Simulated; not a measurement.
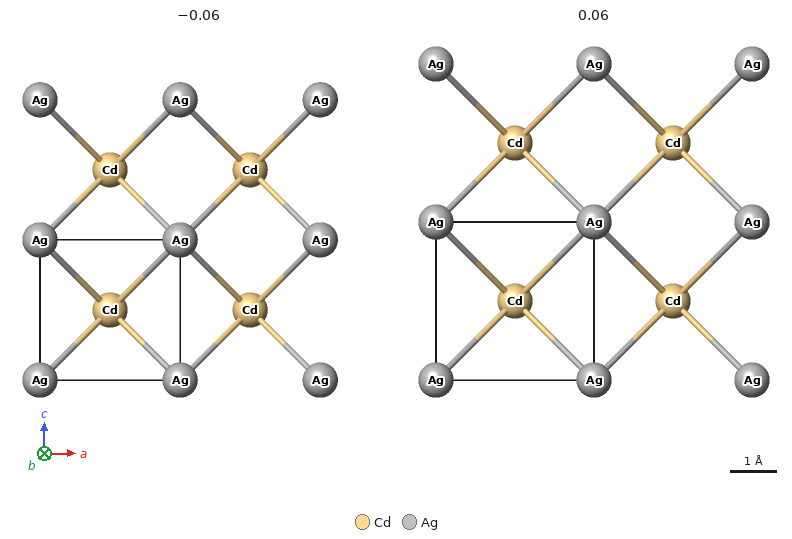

A crystal of CdAg (set up in Pm-3m), under equal strain along all axes (cell held, atoms fixed by symmetry), with energies (extrapolated to zero smearing) counted from the relaxed crystal, which is the row at zero. The picture shows the first and the last member. Style: ball-and-stick. Shown: the cell of the calculation, repeated 2 × 1 × 2 with one cell outlined, along the b axis.

Computed with an electronic-structure code: DFT PBEsol, scalar-relativistic, plane waves, PAW. Settings: plane-wave cutoff 420 eV; k-point mesh 16 × 16 × 16; occupations gaussian; smearing width 0.1 eV; no spin polarisation.

```csv
strain,energy (meV/atom),a (Å)
−0.06,231.88,3.111
−0.04,92.51,3.177
−0.02,20.39,3.244
0.0,0.00,3.310
0.02,?,?
0.04,66.68,3.442
0.06,136.34,3.508
```

Question: Fill in the missing row.

Answer: A parabola through three neighbouring rows (0.0, 0.04, 0.06) gives, with Lagrange weights, (0.3333)(0.00) + (1.0000)(66.68) + (−0.3333)(136.34) = 21.24 meV/atom. The calculation gives 18.73 meV/atom (a = 3.376 Å). The estimate is 2.51 meV/atom too high. From the first member to the last: Ag–Cd 2.694 → 3.038 Å.

The whole series:

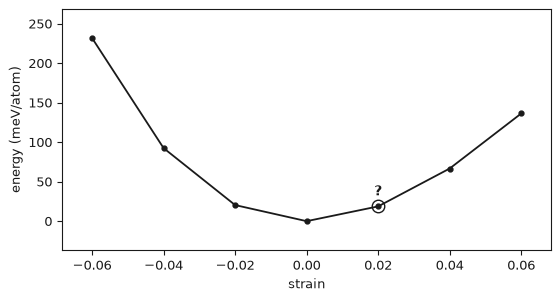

Whether another phase lies lower wasn't checked.

Cost: 7 of the runs behind this (PBEsol single point; inputs of 2 atoms) needed 4.3 to 5.9 s of wall time each (median 4.8 s), on one thread of Arm Neoverse V2. Launch command: `dft run input.yaml --threads 1 --pin off --max-ram 2560MiB --backend cpu --events-out ev --progress --plain --runs-dir out`. The hosts were shared, so the times are rough. The program was a development build.
